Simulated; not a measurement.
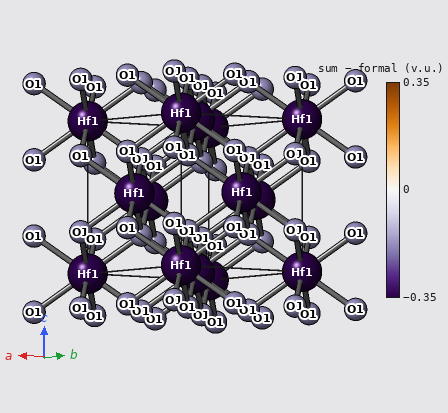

Atoms of HfO2 (Fm-3m) coloured by their computed bond-valence sum less the size of their formal valence (view from a free direction).

Bond valence s = exp((R0 − d)/b), R0 fitted to published crystal structures with b = 0.37 Å, summed over all anions within 5 Å; R0 in Å: Hf4+–O 1.921.

Origin of the cell: a calculation's input that goes back to an entry of the Crystallography Open Database (an earlier step may have relaxed or displaced it).

```
Hf O
1.0
     5.11500    0.00000    0.00000
     0.00000    5.11500    0.00000
     0.00000    0.00000    5.11500
Hf O
4 8
Direct
  0.00000 0.00000 0.00000
  0.00000 0.50000 0.50000
  0.50000 0.00000 0.50000
  0.50000 0.50000 0.00000
  0.25000 0.75000 0.75000
  0.25000 0.25000 0.75000
  0.25000 0.25000 0.25000
  0.25000 0.75000 0.25000
  0.75000 0.75000 0.25000
  0.75000 0.25000 0.25000
  0.75000 0.25000 0.75000
  0.75000 0.75000 0.75000
```

Site labels: Hf1 at 0.000, 0.000, 0.000; O1 at 0.250, 0.750, 0.750.

Question: Which site departs most from its formal valence?

Answer: Hf1, whose sum is 3.66 against 4: by this sum it is underbonded.

Question: Give the sums of all sites.

Answer:
| site | x, y, z | formal valence | bond-valence sum | difference |
| --- | --- | --- | --- | --- |
| Hf1 | 0.000, 0.000, 0.000 | +4 | 3.66 | -0.34 |
| O1 | 0.250, 0.750, 0.750 | −2 | 1.83 | -0.17 |

Question: Is the structure strained by this measure?

Answer: The global instability index (root mean square of the differences over all atoms) is 0.24 v.u.: above 0.2, which by the usual rule of thumb marks a strained structure, or a parameter that doesn't suit the bond. The cell was not relaxed for this table, and a volume that is off by a few per cent shifts all sums together.

The calculation behind this (3 atoms in its input) took 88 s on 2 threads of Arm Neoverse V2, with a peak memory of 0.43 GiB. Command: `dft run input.yaml --threads 2 --pin off --max-ram 6144MiB --backend cpu --events-out ev --progress --plain --runs-dir out`. The host was shared, so the time is rough. The program was a development build.
